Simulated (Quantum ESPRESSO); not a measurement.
## Run report: In₂O₃, band-structure run (part 1 of 2)

- system: In₂O₃ (10 atoms in the cell)
- method: Kohn-Sham DFT of a periodic cell, LDA, GBRV 1.5 LDA, no spin polarisation (Quantum ESPRESSO 7.5)

The structure derives from an entry of the Crystallography Open Database.

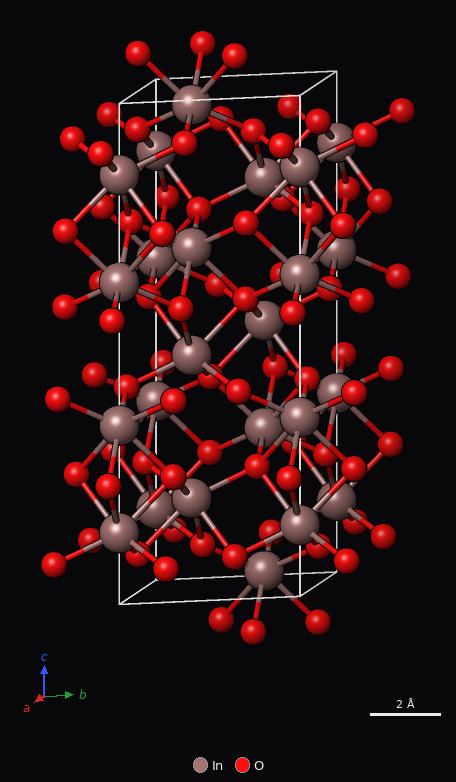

**Figure 1.** The structure (ball-and-stick view of the cell 3 times as large as that of the calculation, set on its symmetry axes, seen slightly off an axis; bonded neighbours outside the cell are drawn too). An atom can appear more than once, as a periodic image. Near neighbours in the periodic cell (some may lie outside the picture): In has 6 O at 2.12 to 2.26 Å; O has 4 In at 2.12 to 2.26 Å.

Summary:

| quantity | value |
| --- | --- |
| outcome | converged |
| space group (tolerance 0.01 Å) | R-3c (167) |
| electrons treated | 88 |
| free energy | −9884.8188 eV |
| Fermi energy | 9.300 eV |
| gap on the k-point mesh | 1.18 eV |
| gap on the band path | 1.18 eV |
| pressure | −4.20 GPa |
| largest force (length of the vector) | 0.152 eV/Å |
| hardware | 2 threads of Intel Xeon (Granite Rapids), 192 GiB of memory available, shared host |
| wall time | 4.9 min (CPU time 9.7 min) |
| peak memory | 0.82 GiB |

Input:
```
&CONTROL
  calculation = 'scf'
  prefix = 'pwscf'
  outdir = './tmp'
  pseudo_dir = './pseudo'
  tprnfor = .true.
  tstress = .true.
  disk_io = 'low'
/
&SYSTEM
  ibrav = 0
  celldm(1) = 8
  nat = 10
  ntyp = 2
  ecutwfc = 56
  ecutrho = 448
  nbnd = 57
  occupations = 'smearing'
  smearing = 'fd'
  degauss = 0.00367493
/
&ELECTRONS
  conv_thr = 2d-09
  electron_maxstep = 120
  mixing_beta = 0.5
/
ATOMIC_SPECIES
In   114.8180 in_lda_v1.4.uspp.F.UPF
O     15.9990 o_lda_v1.2.uspp.F.UPF
CELL_PARAMETERS alat
  0.6480579528639   0.3741564335313   1.1424969195212
 -0.6480579528639   0.3741564335313   1.1424969195212
  0.0000000000000  -0.7483128670626   1.1424969195212
ATOMIC_POSITIONS crystal
In     0.8573100000    0.8573100000    0.8573100000
In     0.6426900000    0.6426900000    0.6426900000
In     0.1426900000    0.1426900000    0.1426900000
In     0.3573100000    0.3573100000    0.3573100000
O      0.0480000000    0.7500000000    0.4520000000
O      0.7500000000    0.4520000000    0.0480000000
O      0.4520000000    0.0480000000    0.7500000000
O      0.9520000000    0.2500000000    0.5480000000
O      0.2500000000    0.5480000000    0.9520000000
O      0.5480000000    0.9520000000    0.2500000000
K_POINTS automatic
6 6 6 0 0 0
```

File bands.in:
```
&CONTROL
  calculation = 'bands'
  prefix = 'pwscf'
  outdir = './tmp'
  pseudo_dir = './pseudo'
  disk_io = 'low'
  verbosity = 'high'
/
&SYSTEM
  ibrav = 0
  celldm(1) = 8
  nat = 10
  ntyp = 2
  ecutwfc = 56
  ecutrho = 448
  nbnd = 57
  occupations = 'smearing'
  smearing = 'fd'
  degauss = 0.00367493
/
&ELECTRONS
  conv_thr = 1d-08
  electron_maxstep = 120
  mixing_beta = 0.5
  diago_full_acc = .true.
  startingwfc = 'random'
/
ATOMIC_SPECIES
In   114.8180 in_lda_v1.4.uspp.F.UPF
O     15.9990 o_lda_v1.2.uspp.F.UPF
CELL_PARAMETERS alat
  0.6480579528639   0.3741564335313   1.1424969195212
 -0.6480579528639   0.3741564335313   1.1424969195212
  0.0000000000000  -0.7483128670626   1.1424969195212
ATOMIC_POSITIONS crystal
In     0.8573100000    0.8573100000    0.8573100000
In     0.6426900000    0.6426900000    0.6426900000
In     0.1426900000    0.1426900000    0.1426900000
In     0.3573100000    0.3573100000    0.3573100000
O      0.0480000000    0.7500000000    0.4520000000
O      0.7500000000    0.4520000000    0.0480000000
O      0.4520000000    0.0480000000    0.7500000000
O      0.9520000000    0.2500000000    0.5480000000
O      0.2500000000    0.5480000000    0.9520000000
O      0.5480000000    0.9520000000    0.2500000000
K_POINTS crystal
60
 0.0000000000  0.0000000000  0.0000000000 1
 0.0625000000  0.0000000000  0.0000000000 1
 0.1250000000  0.0000000000  0.0000000000 1
 0.1875000000  0.0000000000  0.0000000000 1
 0.2500000000  0.0000000000  0.0000000000 1
 0.3125000000  0.0000000000  0.0000000000 1
 0.3750000000  0.0000000000  0.0000000000 1
 0.4375000000  0.0000000000  0.0000000000 1
 0.5000000000  0.0000000000  0.0000000000 1
 0.5000000000  0.0396944186 -0.0396944186 1
 0.5000000000  0.0793888372 -0.0793888372 1
 0.5000000000  0.1190832558 -0.1190832558 1
 0.5000000000  0.1587776744 -0.1587776744 1
 0.5000000000  0.1984720930 -0.1984720930 1
 0.5000000000  0.2381665116 -0.2381665116 1
 0.7618334884  0.5000000000  0.2381665116 1
 0.7181945737  0.5000000000  0.2818054263 1
 0.6745556589  0.5000000000  0.3254443411 1
 0.6309167442  0.5000000000  0.3690832558 1
 0.5872778295  0.5000000000  0.4127221705 1
 0.5436389147  0.5000000000  0.4563610853 1
 0.5000000000  0.5000000000  0.5000000000 1
 0.4285714286  0.4285714286  0.4285714286 1
 0.3571428571  0.3571428571  0.3571428571 1
 0.2857142857  0.2857142857  0.2857142857 1
 0.2142857143  0.2142857143  0.2142857143 1
 0.1428571429  0.1428571429  0.1428571429 1
 0.0714285714  0.0714285714  0.0714285714 1
 0.0000000000  0.0000000000  0.0000000000 1
 0.0369083256  0.0000000000 -0.0369083256 1
 0.0738166512  0.0000000000 -0.0738166512 1
 0.1107249767  0.0000000000 -0.1107249767 1
 0.1476333023  0.0000000000 -0.1476333023 1
 0.1845416279  0.0000000000 -0.1845416279 1
 0.2214499535  0.0000000000 -0.2214499535 1
 0.2583582791  0.0000000000 -0.2583582791 1
 0.2952666046  0.0000000000 -0.2952666046 1
 0.3321749302  0.0000000000 -0.3321749302 1
 0.3690832558  0.0000000000 -0.3690832558 1
 0.6309167442  0.3690832558  0.0000000000 1
 0.5872778295  0.4127221705  0.0000000000 1
 0.5436389147  0.4563610853  0.0000000000 1
 0.5000000000  0.5000000000  0.0000000000 1
 0.5436389147  0.5436389147  0.0793888372 1
 0.5872778295  0.5872778295  0.1587776744 1
 0.6309167442  0.6309167442  0.2381665116 1
 0.6122143522  0.6122143522  0.2755712956 1
 0.5935119601  0.5935119601  0.3129760797 1
 0.5748095681  0.5748095681  0.3503808638 1
 0.5561071761  0.5561071761  0.3877856478 1
 0.5374047841  0.5374047841  0.4251904319 1
 0.5187023920  0.5187023920  0.4625952159 1
 0.5000000000  0.5000000000  0.5000000000 1
 0.5000000000  0.0000000000  0.0000000000 1
 0.5436389147  0.0615138760  0.0615138760 1
 0.5872778295  0.1230277519  0.1230277519 1
 0.6309167442  0.1845416279  0.1845416279 1
 0.6745556589  0.2460555039  0.2460555039 1
 0.7181945737  0.3075693798  0.3075693798 1
 0.7618334884  0.3690832558  0.3690832558 1
```

Launched with:
```bash
OMP_NUM_THREADS=1 mpirun -n 2 pw.x -nk 2 -in pw.in > pw.out
OMP_NUM_THREADS=1 mpirun -n 2 pw.x -nk 2 -in bands.in > bands.out
```

Output:
```
This program is part of the open-source Quantum ESPRESSO suite
     for quantum simulation of materials; please cite
         "P. Giannozzi et al., J. Phys.:Condens. Matter 21 395502 (2009);
         "P. Giannozzi et al., J. Phys.:Condens. Matter 29 465901 (2017);
         "P. Giannozzi et al., J. Chem. Phys. 152 154105 (2020);
          URL
     in publications or presentations arising from this work. More details at

     Message from routine setup:
     using ibrav=0 with symmetry is DISCOURAGED, use correct ibrav instead

     K-points division:     npool     =       2
     Subspace diagonalization in iterative solution of the eigenvalue problem:
     a serial algorithm will be used

     G-vector sticks info
     --------------------
     sticks:   dense  smooth     PW     G-vecs:    dense   smooth      PW
     Sum        3547    1773    521               136213    48205    7619

     Using Slab Decomposition

     bravais-lattice index     =            0
     lattice parameter (alat)  =       8.0000  a.u.
     unit-cell volume          =     851.0269 (a.u.)^3
     number of atoms/cell      =           10
     number of atomic types    =            2
     number of electrons       =        88.00
     number of Kohn-Sham states=           57
     kinetic-energy cutoff     =      56.0000  Ry
     charge density cutoff     =     448.0000  Ry
     scf convergence threshold =      2.0E-09
     mixing beta               =       0.5000
     number of iterations used =            8  plain     mixing
     Exchange-correlation= SLA  PZ   NOGX NOGC
                           (   1   1   0   0   0   0   0)

     celldm(1)=   8.000000  celldm(2)=   0.000000  celldm(3)=   0.000000
     celldm(4)=   0.000000  celldm(5)=   0.000000  celldm(6)=   0.000000

     crystal axes: (cart. coord. in units of alat)
               a(1) = (   0.648058   0.374156   1.142497 )
               a(2) = (  -0.648058   0.374156   1.142497 )
               a(3) = (   0.000000  -0.748313   1.142497 )

     reciprocal axes: (cart. coord. in units 2 pi/alat)
               b(1) = (  0.771536  0.445446  0.291759 )
               b(2) = ( -0.771536  0.445446  0.291759 )
               b(3) = ( -0.000000 -0.890893  0.291759 )

     PseudoPot. # 1 for In read from file:
     in_lda_v1.4.uspp.F.UPF
     Pseudo is Ultrasoft + core correction, Zval = 13.0
     Generated by new atomic code, or converted to UPF format
     Using radial grid of  889 points,  6 beta functions with:
                l(1) =   0
                l(2) =   0
                l(3) =   1
                l(4) =   1
                l(5) =   2
                l(6) =   2
     Q(r) pseudized with  6 coefficients,  rinner =    1.400   1.400   1.400
                                                       1.400   1.400

     PseudoPot. # 2 for O  read from file:
     o_lda_v1.2.uspp.F.UPF
     Pseudo is Ultrasoft + core correction, Zval =  6.0
     Generated by new atomic code, or converted to UPF format
     Using radial grid of  737 points,  5 beta functions with:
                l(1) =   0
                l(2) =   0
                l(3) =   1
                l(4) =   1
                l(5) =   2
     Q(r) pseudized with  8 coefficients,  rinner =    0.900   0.900   0.900
                                                       0.900   0.900

     atomic species   valence    mass     pseudopotential
     In               13.00   114.81800     In( 1.00)
     O                 6.00    15.99900     O ( 1.00)

     12 Sym. Ops., with inversion, found ( 6 have fractional translation)

   Cartesian axes

     site n.     atom                  positions (alat units)
         1        In     tau(   1) = (  -0.0000000   0.0000000   2.9384221  )
         2        In     tau(   2) = (   0.0000000   0.0000000   2.2028140  )
         3        In     tau(   3) = (   0.0000000  -0.0000000   0.4890687  )
         4        In     tau(   4) = (  -0.0000000  -0.0000000   1.2246767  )
         5        O      tau(   5) = (  -0.4549367  -0.0396606   1.4281211  )
         6        O      tau(   6) = (   0.1931213   0.4138170   1.4281211  )
         7        O      tau(   7) = (   0.2618154  -0.3741564   1.4281211  )
         8        O      tau(   8) = (   0.4549367   0.0396606   1.9993696  )
         9        O      tau(   9) = (  -0.1931213  -0.4138170   1.9993696  )
        10        O      tau(  10) = (  -0.2618154   0.3741564   1.9993696  )

     number of k points=    32  Fermi-Dirac smearing, width (Ry)=  0.0037
                       cart. coord. in units 2pi/alat
        k(    1) = (   0.0000000   0.0000000   0.0000000), wk =   0.0092593
        k(    2) = (  -0.0000000  -0.1484822   0.0486264), wk =   0.0555556
        k(    3) = (  -0.0000000  -0.2969643   0.0972529), wk =   0.0555556
        k(    4) = (   0.0000000   0.4454465  -0.1458793), wk =   0.0277778
        k(    5) = (  -0.1285893  -0.0742411   0.0972529), wk =   0.0555556
        k(    6) = (  -0.1285893  -0.2227232   0.1458793), wk =   0.1111111
        k(    7) = (  -0.1285893   0.5196876  -0.0972529), wk =   0.1111111
        k(    8) = (  -0.1285893   0.3712054  -0.0486264), wk =   0.1111111
        k(    9) = (  -0.1285893   0.2227232   0.0000000), wk =   0.0555556
        k(   10) = (  -0.2571786  -0.1484822   0.1945058), wk =   0.0555556
        k(   11) = (  -0.2571786   0.5939286  -0.0486264), wk =   0.1111111
        k(   12) = (  -0.2571786   0.4454465  -0.0000000), wk =   0.0555556
        k(   13) = (   0.3857680   0.2227232  -0.2917586), wk =   0.0277778
        k(   14) = (  -0.0000000  -0.0000000   0.1458793), wk =   0.0185185
        k(   15) = (  -0.0000000  -0.1484822   0.1945058), wk =   0.0555556
        k(   16) = (   0.0000000   0.5939286  -0.0486264), wk =   0.0555556
        k(   17) = (   0.0000000   0.4454465  -0.0000000), wk =   0.0555556
        k(   18) = (  -0.0000000   0.2969643   0.0486264), wk =   0.0555556
        k(   19) = (  -0.1285893  -0.0742411   0.2431322), wk =   0.0555556
        k(   20) = (  -0.1285893   0.6681697   0.0000000), wk =   0.1111111
        k(   21) = (  -0.1285893   0.5196876   0.0486264), wk =   0.1111111
        k(   22) = (  -0.1285893   0.3712054   0.0972529), wk =   0.1111111
        k(   23) = (   0.5143573   0.2969643  -0.2431322), wk =   0.0555556
        k(   24) = (   0.5143573   0.1484822  -0.1945058), wk =   0.1111111
        k(   25) = (   0.5143573  -0.0000000  -0.1458793), wk =   0.0555556
        k(   26) = (   0.3857680   0.2227232  -0.1458793), wk =   0.0555556
        k(   27) = (  -0.0000000  -0.0000000   0.2917586), wk =   0.0185185
        k(   28) = (   0.0000000   0.7424108   0.0486264), wk =   0.0555556
        k(   29) = (  -0.0000000   0.5939286   0.0972529), wk =   0.0555556
        k(   30) = (   0.6429466   0.3712054  -0.1945058), wk =   0.0555556
        k(   31) = (   0.6429466   0.2227232  -0.1458793), wk =   0.0555556
        k(   32) = (   0.0000000   0.0000000  -0.4376379), wk =   0.0092593

     Dense  grid:   136213 G-vectors     FFT dimensions: (  80,  80,  80)

     Smooth grid:    48205 G-vectors     FFT dimensions: (  54,  54,  54)

     Initial potential from superposition of free atoms

     starting charge      82.0000, renormalised to      88.0000
     Starting wfcs are   60 randomized atomic wfcs

     Self-consistent Calculation

     iteration #  1     ecut=    56.00 Ry     beta= 0.50
     Davidson diagonalization with overlap
     ethr =  1.00E-02,  avg # of iterations =  3.5

     total energy              =    -725.03758533 Ry
     estimated scf accuracy    <       4.96843247 Ry

     iteration #  2     ecut=    56.00 Ry     beta= 0.50
     Davidson diagonalization with overlap
     ethr =  5.65E-03,  avg # of iterations =  2.0

     total energy              =    -726.36504114 Ry
     estimated scf accuracy    <       0.70824964 Ry

     iteration #  3     ecut=    56.00 Ry     beta= 0.50
     Davidson diagonalization with overlap
     ethr =  8.05E-04,  avg # of iterations =  2.0

     total energy              =    -726.51529648 Ry
     estimated scf accuracy    <       0.05961802 Ry

     iteration #  4     ecut=    56.00 Ry     beta= 0.50
     Davidson diagonalization with overlap
     ethr =  6.77E-05,  avg # of iterations =  4.1

     total energy              =    -726.52026746 Ry
     estimated scf accuracy    <       0.00609493 Ry

     iteration #  5     ecut=    56.00 Ry     beta= 0.50
     Davidson diagonalization with overlap
     ethr =  6.93E-06,  avg # of iterations =  5.7

     total energy              =    -726.52073699 Ry
     estimated scf accuracy    <       0.00009831 Ry

     iteration #  6     ecut=    56.00 Ry     beta= 0.50
     Davidson diagonalization with overlap
     ethr =  1.12E-07,  avg # of iterations =  3.7

     total energy              =    -726.52077929 Ry
     estimated scf accuracy    <       0.00000915 Ry

     iteration #  7     ecut=    56.00 Ry     beta= 0.50
     Davidson diagonalization with overlap
     ethr =  1.04E-08,  avg # of iterations =  2.6

     total energy              =    -726.52078118 Ry
     estimated scf accuracy    <       0.00000015 Ry

     iteration #  8     ecut=    56.00 Ry     beta= 0.50
     Davidson diagonalization with overlap
     ethr =  1.74E-10,  avg # of iterations =  4.8

     total energy              =    -726.52078130 Ry
     estimated scf accuracy    <       0.00000003 Ry

     iteration #  9     ecut=    56.00 Ry     beta= 0.50
     Davidson diagonalization with overlap
     ethr =  3.75E-11,  avg # of iterations =  2.0

     total energy              =    -726.52078131 Ry
     estimated scf accuracy    <       0.00000001 Ry

     iteration # 10     ecut=    56.00 Ry     beta= 0.50
     Davidson diagonalization with overlap
     ethr =  1.33E-11,  avg # of iterations =  2.0

     End of self-consistent calculation

          k = 0.0000 0.0000 0.0000 (  5985 PWs)   bands (ev):

    -8.8026  -7.8625  -7.8625  -7.6261  -7.6261  -7.5253  -3.6421  -3.6421
    -3.4795  -3.4795  -3.4638  -3.3405  -3.3130  -3.3130  -3.2611  -3.2611
    -3.2031  -3.2031  -3.0792  -3.0792  -3.0773  -3.0665  -2.7540  -2.7540
    -1.9893  -1.9893   2.8021   3.1803   4.4657   4.4657   5.2176   5.4585
     5.9191   5.9191   6.0204   7.7853   7.7853   8.0854   8.2260   8.2260
     8.3206   8.3206   8.5753   8.5753   9.7904  13.9909  14.6641  15.7474
    17.6091  17.6429  17.6429  17.8921  18.3358  18.3358  18.8768  19.1951
    19.1951

          k =-0.0000-0.1485 0.0486 (  6004 PWs)   bands (ev):

    -8.7201  -7.8530  -7.8467  -7.6955  -7.6445  -7.5586  -3.6217  -3.6110
    -3.4972  -3.4862  -3.4471  -3.3591  -3.3004  -3.2939  -3.2807  -3.2640
    -3.2165  -3.2030  -3.1044  -3.0767  -3.0760  -2.9867  -2.7853  -2.7376
    -2.1178  -2.0305   2.9249   3.1710   4.1241   4.8523   5.0204   5.7156
     5.9687   6.3169   6.4889   7.0091   7.6650   7.7347   8.0732   8.1021
     8.3421   8.3905   8.4100   8.5489  10.6756  14.3064  14.5284  15.4710
    16.6045  17.1755  17.9690  18.0553  18.8042  18.9095  18.9738  19.2480
    19.2549

          k =-0.0000-0.2970 0.0973 (  6018 PWs)   bands (ev):

    -8.4960  -7.9049  -7.8154  -7.7999  -7.6940  -7.6340  -3.5935  -3.5534
    -3.4943  -3.4733  -3.4256  -3.3792  -3.3347  -3.3129  -3.2763  -3.2661
    -3.2121  -3.1897  -3.1455  -3.0793  -3.0707  -2.9086  -2.7549  -2.6893
    -2.3664  -2.1775   3.1945   3.4187   3.6819   4.9102   5.4399   5.8425
     6.0495   6.4730   6.8740   7.0441   7.2994   7.3742   7.9294   7.9453
     7.9630   8.0623   8.4618   8.6061  12.0940  14.3065  14.4790  14.7693
    16.2622  16.8021  17.7392  18.4429  18.5637  18.7376  19.0930  19.7031
    20.1819

          k = 0.0000 0.4454-0.1459 (  6014 PWs)   bands (ev):

    -8.1948  -8.1948  -7.7649  -7.7649  -7.7187  -7.7187  -3.5732  -3.5732
    -3.4382  -3.4382  -3.3928  -3.3928  -3.3713  -3.3713  -3.2586  -3.2586
    -3.2024  -3.2024  -3.0739  -3.0739  -3.0687  -3.0687  -2.6179  -2.6179
    -2.4056  -2.4056   3.3791   3.3791   4.2031   4.2031   5.7232   5.7232
     6.2756   6.2756   7.0679   7.0679   7.6200   7.6200   7.6524   7.6524
     7.8266   7.8266   8.5408   8.5408  13.4612  13.4612  14.3191  14.3191
    16.8337  16.8337  17.5867  17.5867  18.7290  18.7290  19.3461  19.3462
    20.7258

          k =-0.1286-0.0742 0.0973 (  6007 PWs)   bands (ev):

    -8.6988  -7.8817  -7.8194  -7.7163  -7.6121  -7.5906  -3.6340  -3.5953
    -3.5018  -3.4723  -3.4530  -3.3728  -3.3256  -3.3100  -3.2719  -3.2504
    -3.2087  -3.2083  -3.0990  -3.0808  -3.0754  -2.9772  -2.8410  -2.6618
    -2.2171  -1.9714   2.9182   3.2717   4.2564   4.7900   5.0396   5.6755
     5.8160   6.4550   6.6161   6.9433   7.3932   7.8421   7.9142   8.1848
     8.2847   8.3050   8.4632   8.5530  10.8739  14.2972  14.5604  15.5283
    16.7331  17.0683  17.5984  18.3340  18.7184  18.8504  18.9862  19.2661
    19.4167

          k =-0.1286-0.2227 0.1459 (  6024 PWs)   bands (ev):

    -8.5360  -7.9153  -7.8023  -7.7772  -7.6962  -7.5993  -3.6120  -3.5458
    -3.5132  -3.4890  -3.4346  -3.3696  -3.3642  -3.3225  -3.2789  -3.2426
    -3.2215  -3.1872  -3.1373  -3.0918  -3.0532  -2.9217  -2.8505  -2.5853
    -2.4861  -2.0072   3.1945   3.4054   3.9437   5.0389   5.3186   5.6711
     6.0289   6.2562   6.7542   7.0955   7.2816   7.4902   7.6357   7.8861
     8.2214   8.3149   8.3894   8.5539  11.9412  14.4271  14.5852  15.1211
    16.0426  16.8577  17.5086  18.5526  18.7477  18.8323  18.9634  19.7217
    19.9786

          k =-0.1286 0.5197-0.0973 (  6019 PWs)   bands (ev):
```
